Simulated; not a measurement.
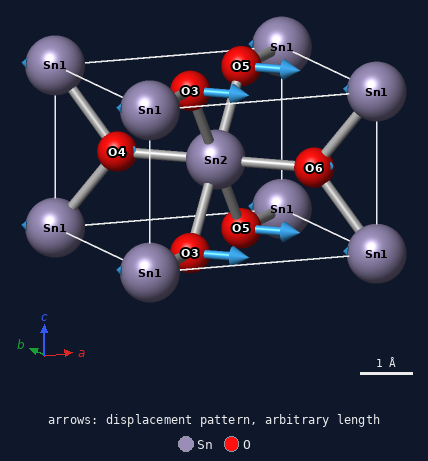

One vibrational mode of crystalline SnO2 at the zone centre. Displacements are drawn as blue arrows; their common scale and sign are arbitrary. Style: ball-and-stick. Shown: the cell of the calculation, slightly off an axis.

These are results of an electronic-structure code, DFT PBEsol, scalar-relativistic, plane waves, PAW, not measurements. Settings: plane-wave cutoff 420 eV; k-point mesh 6 × 6 × 8; occupations fixed; no spin polarisation.

Frequencies are those without the non-analytic (LO–TO) term.

### Give the symmetry, activity and frequency of this mode.

This is the E_u mode (doubly degenerate; one member of the set is drawn) at 220 cm⁻¹, optical level 3 of 11, counted from below, infrared-active by symmetry. It mainly bends the O–Sn bonds; the kinetic energy is shared as O 80 %, Sn 20 %. Its infrared intensity is 20 (D/Å)²/amu for the set.

Cost: the PBEsol phonon run behind this needed 12 min (wall time) on 2 threads of Arm Neoverse V1, with a peak memory of 1.8 GiB. The host was shared, and the program was a development build.
